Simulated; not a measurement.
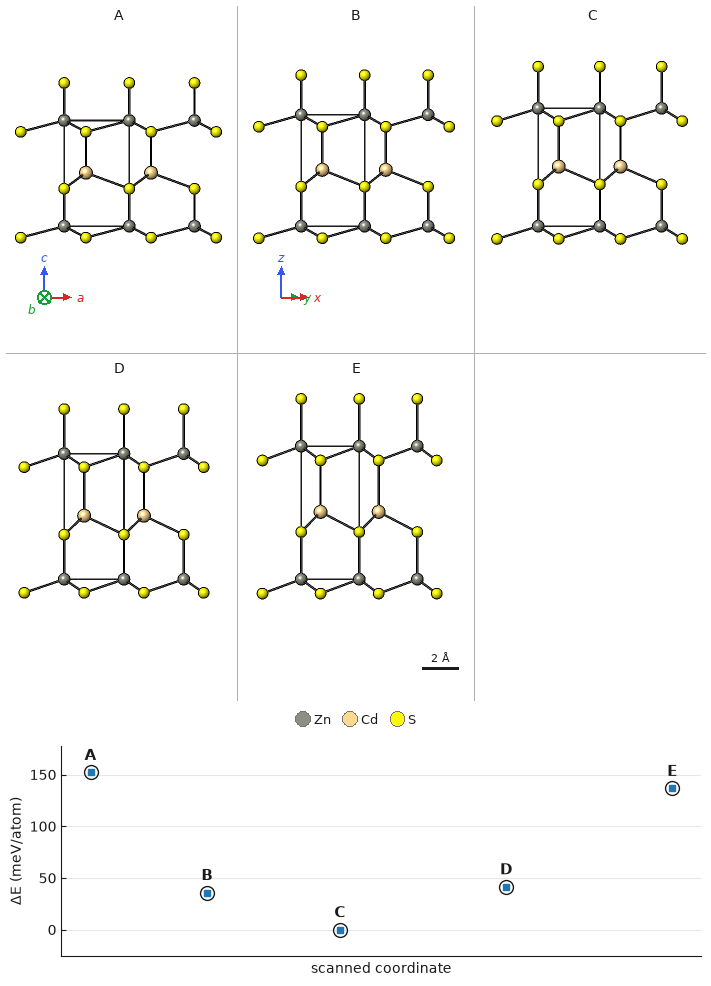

A scan of crystalline ZnCdS2 (P3m1) along one coordinate. x, y and z are the Cartesian axes of the input. The picture is a ball-and-stick view of the cell of the calculation, repeated 2 × 2 × 1 with one cell outlined, seen along the b axis.

All numbers below come from DFT PBEsol, scalar-relativistic, plane waves, PAW. (plane-wave cutoff 420 eV; k-point mesh 9 × 9 × 6; occupations gaussian; smearing width 0.05 eV; no spin polarisation). Energies (free energies at the smearing named) are counted from the cell as listed in its source, which wasn't relaxed.

**What is being scanned?**

The ratio of the cell's length along z to its lengths across, counted as 1 for the reference, is changed at fixed volume (a c/a path), with the atoms kept at their fractional coordinates. In the frames the relative ratio is 0.85 (A), 0.92 (B), 1.00 (C), 1.10 (D), 1.20 (E). Of the computed points the lowest is at the relative ratio 1.00, 0.0 meV/atom. At the ends of the scan the energy is 152.0 meV/atom (0.85) and 136.6 meV/atom (1.20). The unrelaxed reference is under a pressure of −3.3 GPa. The distortion keeps the space group P3m1. At the relative ratio 1.20 the cell of the drawing goes a 4.011 → 3.774 Å, b 4.011 → 3.774 Å, c 6.631 → 7.488 Å.

Timing: 5 of the runs behind this (PBEsol single point; inputs of 4 atoms) needed 12 to 13 s of wall time each (median 12 s), on one thread (processor not recorded). The program was a development build.
